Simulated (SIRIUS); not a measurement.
# Energy of CdI$_{2}$ along an even scaling of the cell

System: CdI$_{2}$ (P-3m1, 3 atoms in the cell).
Method: Kohn-Sham DFT of a periodic cell, PBEsol, dojo-sr-pbesol-0.4.1-standard, no spin polarisation (SIRIUS 7.12.0).

The 7 runs differ only in the geometry, by an even scaling of the cell at fixed fractional positions. The structure derives from an entry of the Crystallography Open Database.

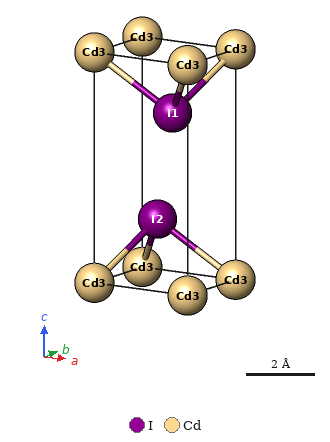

Figure 1. The structure of run 4 (ball-and-stick view of the cell of the calculation, seen slightly off an axis; atoms are numbered from 1 in the order of the input). An atom can appear more than once, as a periodic image.

### Input of run 4
```
{
  "control": {
    "processing_unit": "cpu",
    "verbosity": 2,
    "num_bands_to_print": 26,
    "print_forces": true,
    "print_stress": true
  },
  "parameters": {
    "electronic_structure_method": "pseudopotential",
    "xc_functionals": ["XC_GGA_X_PBE_SOL", "XC_GGA_C_PBE_SOL"],
    "gk_cutoff": 10.1,
    "pw_cutoff": 20.2,
    "ngridk": [7, 7, 4],
    "shiftk": [0, 0, 0],
    "smearing": "fermi_dirac",
    "smearing_width": 0.0018374661,
    "num_bands": 26,
    "num_mag_dims": 0,
    "num_dft_iter": 100,
    "energy_tol": 1e-08,
    "density_tol": 1e-06
  },
  "iterative_solver": {
    "type": "davidson",
    "min_tolerance": 1e-10
  },
  "mixer": {
    "type": "anderson",
    "beta": 0.7,
    "max_history": 8
  },
  "settings": {
    "tol_ne": 1e-10,
    "pseudo_grid_cutoff": 6.5
  },
  "unit_cell": {
    "lattice_vectors": [
      [8.019997672912, 0.0, 0.0],
      [-4.009998836456, 6.945521723107, 0.0],
      [0.0, 0.0, 12.961631488808]
    ],
    "atom_coordinate_units": "lattice",
    "atom_types": ["I", "Cd"],
    "atom_files": {
      "Cd": "Cd.json",
      "I": "I.json"
    },
    "atoms": {
      "I": [
        [0.6666666667, 0.3333333333, 0.7508],
        [0.3333333333, 0.6666666667, 0.2492]
      ],
      "Cd": [
        [0.0, 0.0, 0.0]
      ]
    }
  }
}
```

Command:
```bash
upf_to_json Cd.upf
upf_to_json I.upf
OMP_NUM_THREADS=4 sirius.scf --input=sirius.json --output=out.json --task=0
```

Run 2 differs from it as follows:
```diff
-      [8.019997672912, 0.0, 0.0],
-      [-4.009998836456, 6.945521723107, 0.0],
-      [0.0, 0.0, 12.961631488808]
+      [7.911606038846, 0.0, 0.0],
+      [-3.955803019423, 6.851651814357, 0.0],
+      [0.0, 0.0, 12.786452832226]
```

### Results, with one run withheld

| run | volume per atom (Å³) | free energy per atom, from the lowest run given (meV) | pressure (GPa) | gap on the mesh (eV) |
| --- | --- | --- | --- | --- |
| 1 | 33.523 | 10.41 | 2.02 | 2.39 |
| 2 | 34.237 | ? | ? | ? |
| 3 | 34.950 | 0.02 | 0.34 | 2.36 |
| 4 | 35.663 | 0.00 | −0.36 | 2.34 |
| 5 | 36.377 | 2.92 | −0.98 | 2.31 |
| 6 | 37.090 | 8.44 | −1.53 | 2.25 |
| 7 | 37.803 | 16.27 | −2.01 | 2.19 |

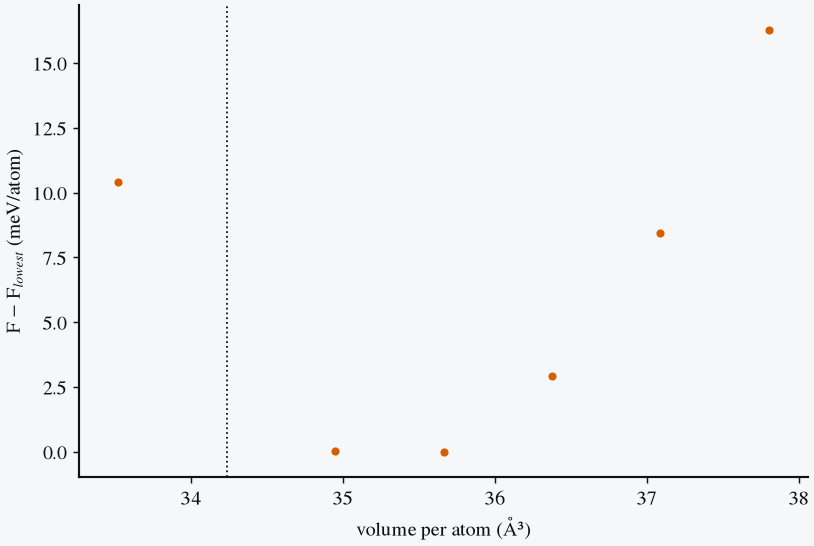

Figure 2. Free energy per atom of the runs given; the dotted line marks run 2.

Estimate the energy of run 2 from the others.

A cubic polynomial in V^(−2/3) (the Birch–Murnaghan form), fitted to the 6 runs given, misses them by under 0.01 meV per atom. With x = V^(−2/3) − 0.09197 Å⁻², it reads F = 0.50555 − 1866.2 x + 9.7985e+05 x² + 4.8895e+06 x³ (meV per atom). At run 2 it gives 3.35 meV per atom, and the run itself gives 3.35. The slope of the fit gives a pressure −dF/dV of 1.15 GPa there, and the run prints 1.13 GPa. The fit has its minimum at 35.308 Å³ per atom, where V d²F/dV² gives 34.6 GPa. Cell shape and fractional positions are held, so this is the stiffness under even scaling; the relaxed bulk modulus wasn't computed and can be far lower in a crystal of layers, chains or molecules like this one. The gap on the mesh goes, without turning, from 2.39 eV in run 1 to 2.19 eV in run 7; run 2 has 2.37 eV. These are gaps of this functional on this mesh, which can miss the band edges; they aren't the measured gap.

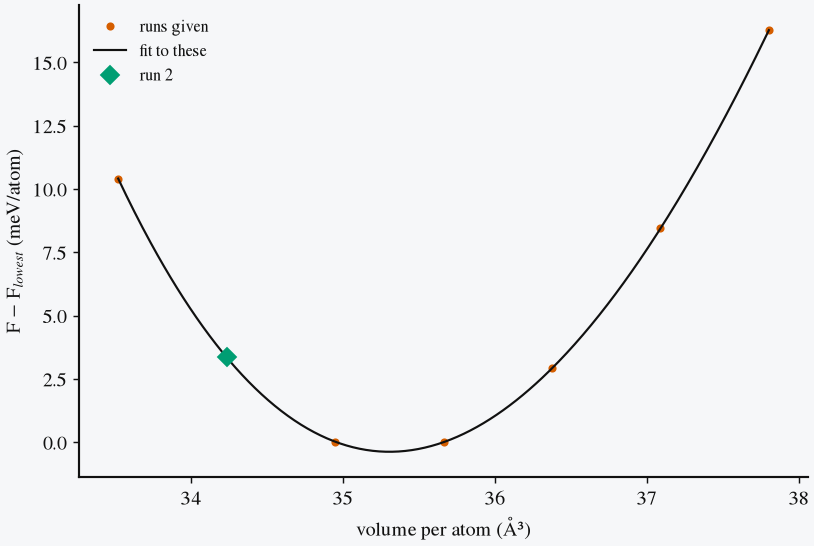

Figure 3. The fit and the withheld run.

### Some lines of the output (run 2)
```
[...]
[find] band gap (eV)                  :       2.37442372
[find] Efermi                         :       0.23310030
[find] Total energy                   :    -201.17172336 (Ha),    -402.34344672 (Ry)
[find] Free energy (E-TS)             :    -201.17172336 (Ha),    -402.34344672 (Ry)
[find] band gap (eV)                  :       2.37444645
[find] Efermi                         :       0.23309539
[find] Total energy                   :    -201.17172337 (Ha),    -402.34344673 (Ry)
[find] Free energy (E-TS)             :    -201.17172337 (Ha),    -402.34344673 (Ry)
[find] band gap (eV)                  :       2.37445457
[find] Efermi                         :       0.23309476
[find] band gap (eV)                  :       2.37445746
[find] Efermi                         :       0.23309488
[find] band gap (eV)                  :       2.37445589
[find] Efermi                         :       0.23309443
```

Cost: 7 timed runs behind this (PBEsol single point; inputs of 3 atoms) needed 63 to 77 s of wall time each (median 70 s), on 4 threads of Intel Xeon 6975P-C (Granite Rapids). The hosts were shared with other jobs, which can slow a run.
